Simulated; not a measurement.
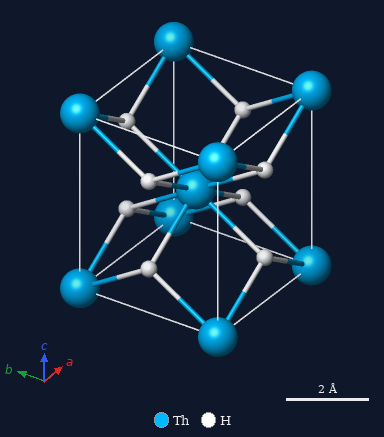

The crystal in a ball-and-stick representation, seen from a general direction. The wireframe shows the conventional unit cell.

> Formula?

ThH₂. The cell holds 2 Th, 4 H, counting shared atoms by their share.

> State the space group and its number.

I4/mmm (No. 139), with Th on 2a and H on 4d.

> What does the coordination shell of Th look like?

Each Th has eight H in a distorted cubic arrangement at about 2.4 Å.

The initial geometry was a structure as deposited in the Crystallography Open Database. Earlier steps of the study may have refined or changed the cell and positions. It was the input of a calculation with the program.

The run behind this (3 atoms in its input) took 19 s of wall time on one thread (processor not recorded). The program was a development build.
